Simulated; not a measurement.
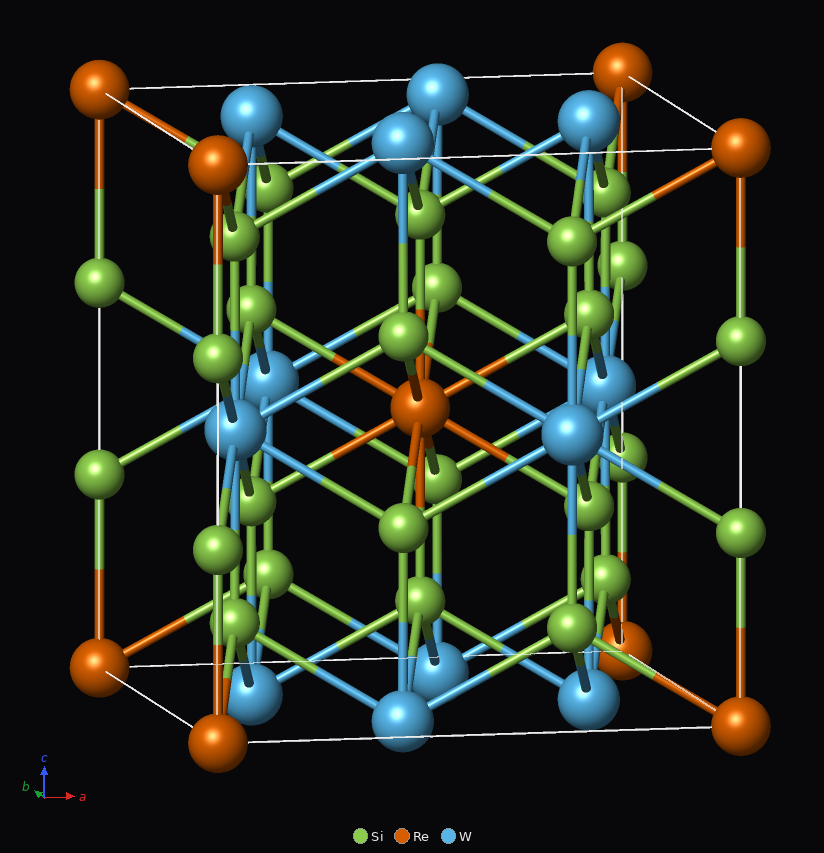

The figure gives a ball-and-stick picture of the atoms, viewed slightly off an axis. The frame is the conventional unit cell; atoms at its boundary are shown with their periodic copies.

Edges and angles: a = 7.22 Å, b = 7.22 Å, c = 7.87 Å, α = 90.00°, β = 90.00°, γ = 90.00°.

Bonding distances used: Re–Si up to 3.32 Å, Si–W up to 3.30 Å (cut-off distances).

The composition is ReSi10W4.

What kind of lattice is this?

Body-centred tetragonal.

What lies around Re?

Ten Si at about 2.6 Å. Some metal-metal contacts may not be counted.

How far does the bonding extend?

The bonds build a three-dimensional framework.

The cell started as a structure as deposited in the Crystallography Open Database, repeated into a supercell with a point defect put in. The atoms were relaxed in a fixed cell with DFT PBE, scalar-relativistic, plane waves, PAW.

Time and hardware: the PBE relaxation behind this (15 atoms in its input) needed 15 s of wall time on 4 threads of virtual AMD Turin (Zen 5), with a peak memory of 0.88 GiB. The host was shared, and the program was a development build.
